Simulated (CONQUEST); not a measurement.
**CaF₂: density-of-states run**

System: CaF₂ (Fm-3m, 6 atoms in the cell).
Method: Kohn-Sham DFT of a periodic cell, OLYP, PseudoDojo NC PBE, no spin polarisation (CONQUEST 1.3).

The structure derives from an entry of the Crystallography Open Database.

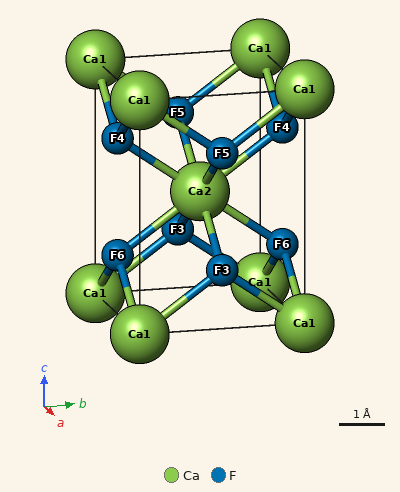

The structure as given in the input (ball-and-stick view of the cell of the calculation, seen slightly off an axis; atoms are numbered from 1 in the order of the input).

### Input file
```
IO.Title CaF2
IO.Coordinates coords.dat
IO.FractionalAtomicCoords T
IO.Iprint 2
IO.Iprint_init 1
General.NumberOfSpecies 2
General.PseudopotentialType hamann
General.DistanceUnits A
General.FunctionalType -110131
General.DifferentFunctional T
AtomMove.TypeOfRun static
AtomMove.FullStress T
Grid.GridCutoff 150
DM.SolutionMethod diagon
Diag.MPMesh T
Diag.GammaCentred T
Diag.MPMeshX 6
Diag.MPMeshY 6
Diag.MPMeshZ 4
Diag.kT 0.00734986
minE.SCTolerance 1e-6
Diag.SmearingType 1
Diag.MPOrder 2
SC.MaxIters 100
IO.AtomChargeOutput T
IO.writeDOS T
IO.write_proj_DOS T
IO.DumpChargeDensity T
IO.DumpTotPot T
%block ChemicalSpeciesLabel
1 40.080 Ca
2 19.000 F
%endblock
```

Machine: 1 thread of AMD EPYC (Zen 5), 16 GiB of memory available, shared host.

Command:
```bash
Conquest, then PostProcessCQ with the Process lines added to Conquest_input
```

### Output
```
Simulation cell dimensions:     3.8622 A  x     3.8622 A  x     5.4620 A

      Atomic coordinates (A )
         Atom         X         Y         Z  Species
            1    0.0000    0.0000    0.0000        1
            2    3.6493    3.6493    5.1608        1
            3    0.0000    3.6493    2.5804        2
            4    3.6493    0.0000    7.7413        2
            5    0.0000    3.6493    7.7413        2
            6    3.6493    0.0000    2.5804        2

         Monkhorst-Pack mesh:   6 x   6 x   4 gamma-centred
        This calculation includes non-local pseudopotentials,
         with a maximum core radius of      9.72104605

    Job title: CaF2
    Job to be run: static calculation

    Ground state search:
      Support functions represented with PAO basis
      1:1 PAO to SF mapping
      Non-spin-polarised electrons
      Solving for the K matrix using diagonalisation
      Using order  2 Methfessel-Paxton smearing

    Integration grid size:     48 x   48 x   60

    Integration grid spacing:  0.080 A  x 0.080 A  x 0.091 A

    Number of species:  2
    --------------------------------------------------------
    |   #  mass (au)  Charge (e)  SF Rad (A )  NSF  Label  |
    --------------------------------------------------------
    |   1     40.080      10.000        5.280   14  Ca     |
    |   2     19.000       7.000        2.458   13  F      |
    --------------------------------------------------------
          SCF tolerance:                 0.00000100
          SCF iterations:               100

    LibXC version:  6. 2. 2
    Using the GGA functional Handy & Cohen OPTX 01
    Using the GGA functional Lee, Yang & Parr

           radial cut-off to be used is taken to be max PAO cut-off radius for this species:    9.721046

           greatest ang. mom. for making density from PAOs:  2

           radial cut-off to be used is taken to be max PAO cut-off radius for this species:    4.420713

           greatest ang. mom. for making density from PAOs:  2
    Minimum blocs/proc is     2160. Maximum blocs/proc is     2160
    set_atom_dens: In set_atomic_density, electrons :      48.000000000000
 matrix_size & matrix_size_padH =           80          80

    Screened ion int: energy:    -137.488692974296 Ha

    new_SC_potl: Starting.  Tolerance:  0.10000E-05

    PulayMixSC: Starting Pulay mixing, A_up =  0.500 A_dn =  0.500
    PulayMixSC: Spin non-polarised calculation.
          Harris-Foulkes Energy            :      -176.979973478534760 Ha
          GroundState Energy (kT --> 0)    :      -176.979135794692979 Ha
          Free Energy (E-TS)               :      -176.978856566745719 Ha
          DFT Total Energy                 :      -176.772280383780014 Ha
          Total number of electrons        :        48.000000000003361
    PulayMixSC: Pulay iteration     1 residual:              0.54164E-02
          Harris-Foulkes Energy            :      -176.904475019522124 Ha
          GroundState Energy (kT --> 0)    :      -176.904435364047373 Ha
          Free Energy (E-TS)               :      -176.904422145555799 Ha
          DFT Total Energy                 :      -176.893592242998238 Ha
          Total number of electrons        :        47.999996583199554
    PulayMixSC: Pulay iteration     2 residual:              0.24179E-02
          Harris-Foulkes Energy            :      -176.902236234460958 Ha
          GroundState Energy (kT --> 0)    :      -176.901995559057184 Ha
          Free Energy (E-TS)               :      -176.901915333922602 Ha
          DFT Total Energy                 :      -176.906294440797097 Ha
          Total number of electrons        :        47.999990808128231
    PulayMixSC: Pulay iteration     3 residual:              0.74521E-03
          Harris-Foulkes Energy            :      -176.906616391744535 Ha
          GroundState Energy (kT --> 0)    :      -176.906378984090338 Ha
          Free Energy (E-TS)               :      -176.906299848205606 Ha
          DFT Total Energy                 :      -176.906544331412874 Ha
          Total number of electrons        :        47.999984056797196
    PulayMixSC: Pulay iteration     4 residual:              0.11077E-03
          Harris-Foulkes Energy            :      -176.906610660365914 Ha
          GroundState Energy (kT --> 0)    :      -176.906356614451113 Ha
          Free Energy (E-TS)               :      -176.906271932479484 Ha
          DFT Total Energy                 :      -176.906610112155846 Ha
          Total number of electrons        :        47.999986649352664
    PulayMixSC: Pulay iteration     5 residual:              0.82877E-05
          Harris-Foulkes Energy            :      -176.906607438898078 Ha
          GroundState Energy (kT --> 0)    :      -176.906355204882487 Ha
          Free Energy (E-TS)               :      -176.906271126877300 Ha
          DFT Total Energy                 :      -176.906607370547135 Ha
          Total number of electrons        :        47.999988394717590
    PulayMixSC: Pulay iteration     6 residual:              0.28409E-05
          Harris-Foulkes Energy            :      -176.906608205771420 Ha
          GroundState Energy (kT --> 0)    :      -176.906355512866497 Ha
          Free Energy (E-TS)               :      -176.906271281898171 Ha
          DFT Total Energy                 :      -176.906608205140230 Ha
          Total number of electrons        :        47.999987394333111
    PulayMixSC: Pulay iteration     7 residual:              0.30249E-06
    PulayMixSC: Reached SCF tolerance of  0.30249E-06 after      7 iterations
      | Number of electrons      =        47.999987
      |* band energy as 2Tr[K.H] =       -38.649178665642403 Ha
      |  screened ion-ion energy =      -137.488692974296299 Ha
      |  Ha correction           =        -2.887499687377302 Ha
      |  XC correction           =         2.118772468154661 Ha
      | GS Energy with kT -> 0   =      -176.906355512866497 Ha
      | Free Energy as E-TS      =      -176.906271281898171 Ha
      |* Harris-Foulkes energy   =      -176.906608205771420 Ha
      |* DFT total energy        =      -176.906608205140230 Ha
      |  estimated accuracy      =        -0.000000000631189 Ha
    get_E_and_F: Change in energy during last step of electronic optimisation: -0.76687E-06

    BIBLIOGRAPHY: Please consider citing the following references in the conquest.bib file

    CONQUEST:         Bowler2002pt, Miyazaki2004, Nakata2020
    Basis:            Bowler2019
    DM:               Bowler:2006xr
    Pseudopotentials: Hamann2013, Bowler2019
    XC references from LibXC:
      C. Lee, W. Yang, and R. G. Parr.,  Phys. Rev. B 37, 785 (1988)

    Warnings written to file Conquest_warnings; please check
```

### File coords.dat
```
    3.8622172390     0.0000000000     0.0000000000
    0.0000000000     3.8622172390     0.0000000000
    0.0000000000     0.0000000000     5.4620000000
6
  0.0000000000   0.0000000000   0.0000000000 1 T T T
  0.5000000000   0.5000000000   0.5000000000 1 T T T
  0.0000000000   0.5000000000   0.2500000000 2 T T T
  0.5000000000   0.0000000000   0.7500000000 2 T T T
  0.0000000000   0.5000000000   0.7500000000 2 T T T
  0.5000000000   0.0000000000   0.2500000000 2 T T T
```

### File PostProcessCQ.log
```
CONQUEST charge density conversion and STM image simulation

D. R. Bowler (UCL) and A. Nakata (NIMS)

  Creating projected density of states (pDOS); also generating DOS

  Calculating density of states (DOS)
    Reading k-points from eigenvalues file, not setting from input file
    Fermi level:     -0.39120 Ha   (=   -10.645 eV)
  Reading bands between   -0.100E+13Ha and    0.100E+13Ha
  Bands     1 to    80 were written out by CONQUEST
  DOS lower limit set by user:     -1.19120 Ha
  DOS upper limit set by user:      0.10880 Ha
  Sigma set by user:     0.005000 Ha
  Dividing DOS into   301 bins of width     0.004467 Ha
 iDOS_low is    1.9999999945999949
  DOS between      -1.211 Ha and Ef integrates to       44.000 electrons
  DOS between      -1.211 Ha and       0.129 Ha integrates to       67.356 electrons

  Calculating projected density of states (DOS)
    Resolving in l
    Producing pDOS for all atoms in cell
  Opening block file: hilbert_make_blk.dat
  Original run on        1 processors
  Results of integrating pDOS between      -1.211 and       0.129 Ha (electrons per atom).
       Atom       Total        l=0        l=1        l=2
          1       6.720      0.142      6.179      0.399
          2       6.720      0.142      6.179      0.399
          3       7.640      1.969      5.666      0.005
          4       7.640      1.969      5.666      0.005
          5       7.640      1.969      5.666      0.005
          6       7.640      1.969      5.666      0.005
  Integrated pDOS:      44.000 electrons
```

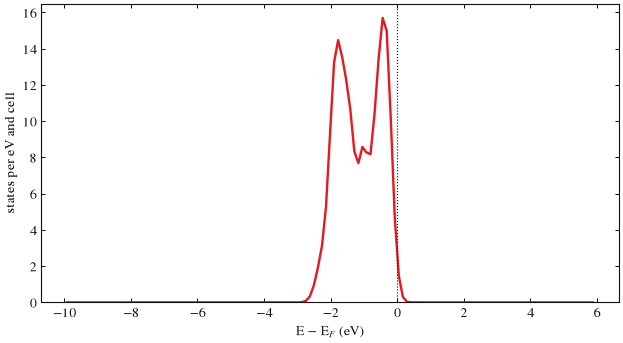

Density of states from the levels on the mesh of the run, whose fine structure reflects that mesh, with energies from the Fermi level of the run. At the top of the window the curve may fall because the computed bands end.

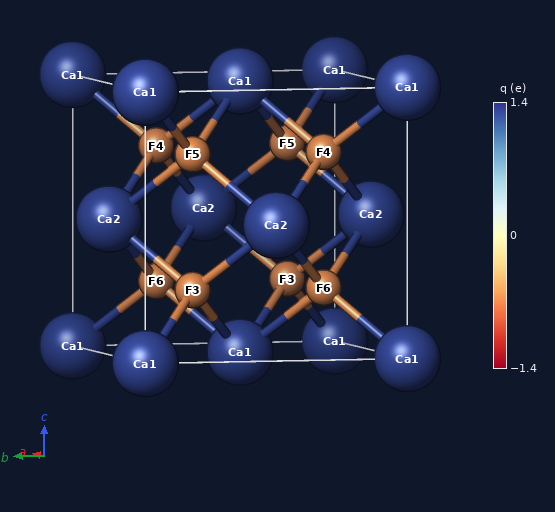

Mulliken charges, as the colour of each atom (ball-and-stick view of the cell 2 times as large as that of the calculation, set on its symmetry axes, seen at an oblique angle; atoms are numbered from 1 in the order of the input). By element: Ca +1.29 and F −0.65 e.

### Key numbers

| quantity | value |
| --- | --- |
| outcome | converged |
| space group (tolerance 0.01 Å) | Fm-3m (225) |
| electrons treated | 48 |
| free energy | −4813.8649 eV |
| Fermi energy of the self-consistent step | −10.645 eV |
| gap on the k-point mesh | 8.21 eV |
| wall time | 65 s |
| peak memory | 1.1 GiB |

### Notes

Further notes kept with the run: read_and_write: Functional in input file differs to pseudopotential but proceeding: -110131 101. Points of doubt noted for this run: output prints bohr positions as angstrom; potential of other functional.
